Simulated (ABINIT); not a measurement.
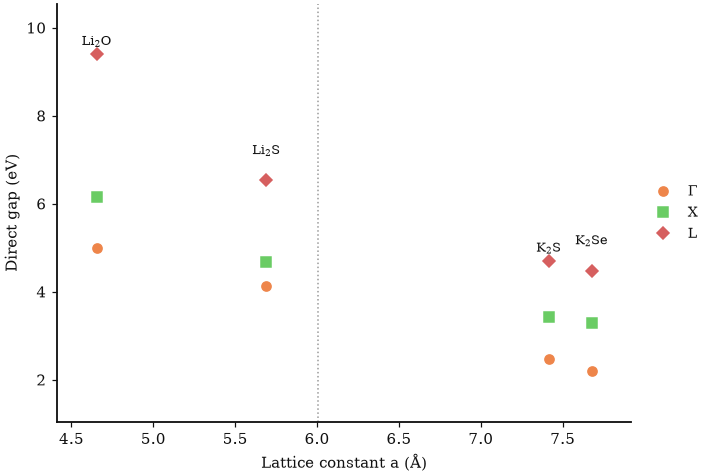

Direct gap at each named k point, for five antifluorite-type crystals against the lattice constant, each in its database cell. All by ABINIT with PBEsol, without spin-orbit coupling, no moments; potentials: JTH PAW PBE v2.0 (Li2O and Li2Se); PseudoDojo NC SR PBEsol v0.4.1 standard (Li2S, K2S and K2Se).

| compound | a (Å) | k mesh | Γ (eV) | X (eV) | L (eV) | smallest gap found (eV) |
| --- | --- | --- | --- | --- | --- | --- |
| Li2O | 4.654 | 10×10×10 | 4.98 | 6.15 | 9.39 | 4.78 |
| Li2S | 5.689 | 8×8×8 | 4.12 | 4.67 | 6.53 | 3.22 |
| K2S | 7.414 | 6×6×6 | 2.47 | 3.42 | 4.69 | 2.27 |
| K2Se | 7.676 | 4×4×4 | 2.19 | 3.29 | 4.48 | 2.06 |

### Li2Se (a = 6.005 Å, dotted line) is left out. Estimate its value at Γ.

A straight line through the other values at Γ gives 3.77 eV. The run gives 3.24 eV at Γ, 4.29 eV at X and 5.54 eV at L, so the line misses by 0.53 eV: a straight line in the lattice constant doesn't capture this level.

### Does the value at Γ follow the lattice constant?

Closely: it falls by about 0.9 eV per Å (correlation −0.98). More than one element changes from compound to compound, so size isn't the only cause. The lowest value is 2.19 eV (K2Se) and the highest 4.98 eV (Li2O).

LDA, GGA and most meta-GGA functionals understate gaps. Li2O and Li2Se: the PAW data sets were made with another functional. Li2Se and K2Se: spin-orbit coupling is left out, which matters for Se. Li2O: the cell comes from a database of computed structures, and whether it is the stable form of this composition wasn't checked. K2S: the cell is a database's computed one. The cells aren't all at rest for this functional, so they lie at different pressures. In Li2O, Li2S, Li2Se, K2S and K2Se the smallest gap is indirect or lies off these points.

Wall times with 3 atoms in the input: PBEsol single point (4 runs), 10 to 73 s each on 1 to 4 threads or MPI ranks; PBEsol band structure, 36 s on one thread. They ran on Arm Neoverse V1 or Arm Neoverse V2. Launch command of the longest: `abinit run.abi > log 2>&1`. This isn't a like-for-like benchmark. The hosts were shared with other jobs, which can slow a run.
